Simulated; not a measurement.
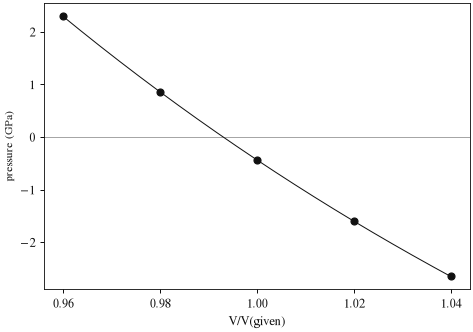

The figure shows the pressure against V/V(given) for ScBi, space group Fm-3m (No. 225).

Cell as given: a = 4.260 Å, b = 4.260 Å, c = 4.260 Å, α = 60.00°, β = 60.00°, γ = 60.00°; 2 atoms.

Calculation: periodic Kohn-Sham DFT of a crystal at fixed atoms, scaled to the stated factor times the given cell; pressure positive in compression. Level: r2SCAN, no spin-orbit coupling.

- method: all-electron LAPW
- relativity: scalar
- k mesh: 10×10×10
- occupations: Fermi–Dirac
- smearing width: 0.08 eV
- basis error target: 0.5 (meV/atom)
- nucleus: Gaussian

V(given) is 27.33 Å³/atom.

Tabulate the plotted points.

```csv
V/V(given),pressure (GPa)
0.96,2.292
0.98,0.857
1.00,-0.436
1.02,-1.601
1.04,-2.652
```

Caveats: no spin-orbit coupling on heavy atoms.

Cost: 5 timed runs behind this (inputs of 2 atoms) took 18 to 24 s of wall time each (median 19 s), on one thread (processor not recorded). The program was a development build.
